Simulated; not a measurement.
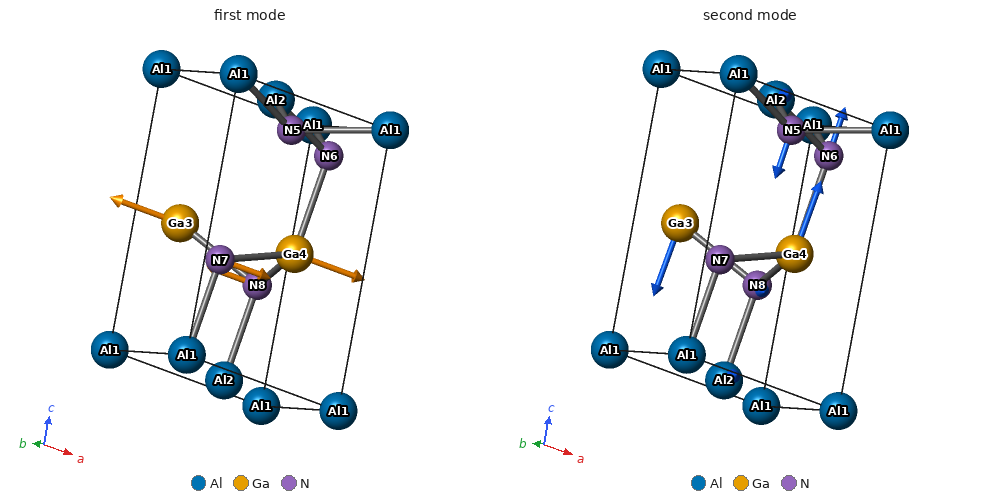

The system is AlGaN₂ (P3m1, No. 156; 8 atoms in the cell); the picture shows the reference structure; its two panels give the patterns of the first and the second mode as arrows. 
- The energy is mapped over two normal modes frozen in (zone-centre modes of the 8-atom cell of this scan, which folds in the wave vector (0, 1/2, 1/2) of the primitive cell).
- The first coordinate is: amplitude of mode 4 (176 cm⁻¹), largest displacement; the second: amplitude of mode 5 (182 cm⁻¹), largest displacement.
- Nothing is relaxed (the cell and all other modes fixed).
- The scan uses a 7 × 7 grid; 16 points were computed and 33 follow by symmetry.
- Points are written as (first, second).
- Energies are in meV per cell, from the lowest grid point.
- Level of theory: DFT LDA, scalar-relativistic, plane waves, PAW. Settings: cutoff 520 eV, k-mesh 8×8×8, gaussian smearing 0.05 eV, no spin polarisation.

Its coordinates:

```yaml
crystal:
  lattice:
    - [-3.11898, 0.00000, 0.00000]
    - [0.00000, 5.40223, 0.00000]
    - [1.55949, -2.70112, -5.05294]
  atoms:
    - { symbol: Al, position: [0.00027, 0.00027, 0.00053] }
    - { symbol: Al, position: [0.50027, 0.50027, 0.00053] }
    - { symbol: Ga, position: [0.25142, 0.91808, 0.50283] }
    - { symbol: Ga, position: [0.75142, 0.41808, 0.50283] }
    - { symbol: N, position: [0.44354, 0.11021, 0.88709] }
    - { symbol: N, position: [0.94354, 0.61021, 0.88709] }
    - { symbol: N, position: [0.18657, 0.18657, 0.37315] }
    - { symbol: N, position: [0.68657, 0.68657, 0.37315] }
```

Range: amplitude of mode 4 (176 cm⁻¹), largest displacement from −0.117 to 0.117 Å; amplitude of mode 5 (182 cm⁻¹), largest displacement from −0.110 to 0.110 Å.

Question: Predict the map.

Answer: The lowest grid point is at (0.000 Å, 0.000 Å). It is the only kind of minimum in the scanned range. The highest grid point, (−0.117 Å, −0.110 Å), lies 240 meV above the lowest. The gap on the k-mesh is 3.1 eV at the lowest point and runs from 3.0 to 3.1 eV over the map.

| second ↓, first → | −0.117 | −0.078 | −0.039 | 0.000 | 0.039 | 0.078 | 0.117 |
| --- | --- | --- | --- | --- | --- | --- | --- |
| 0.110 | 240 | 173 | 133 | 120 | 133 | 173 | 240 |
| 0.073 | 173 | 106 | 66 | 53 | 66 | 106 | 173 |
| 0.037 | 134 | 67 | 27 | 13 | 27 | 67 | 134 |
| 0.000 | 121 | 54 | 13 | 0 | 13 | 54 | 121 |
| −0.037 | 134 | 67 | 27 | 13 | 27 | 67 | 134 |
| −0.073 | 173 | 106 | 66 | 53 | 66 | 106 | 173 |
| −0.110 | 240 | 173 | 133 | 120 | 133 | 173 | 240 |

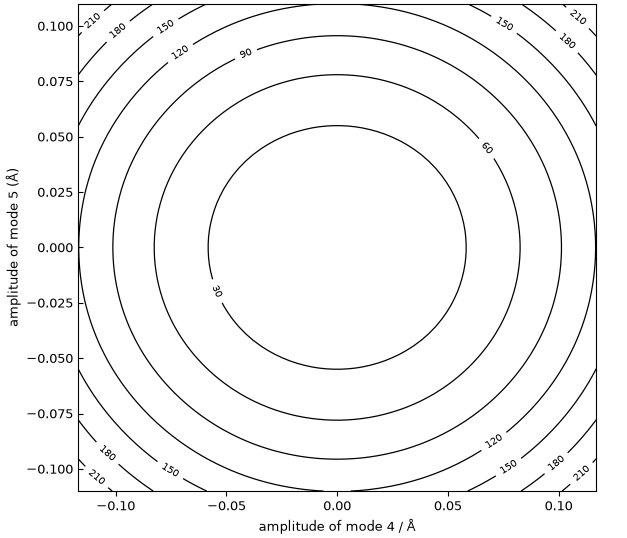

Drawn: contour lines labelled in meV. Between grid points the surface is interpolated.

Each point was launched as `dft run input.yaml --threads 2 --pin off --max-ram 4096MiB --backend cpu --events-out ev --progress --plain --runs-dir out`. Time for the 16 points that were run: 22 min on 2 threads of Arm Neoverse N1, with other jobs on the host.

PAW datasets: the set soft_1.
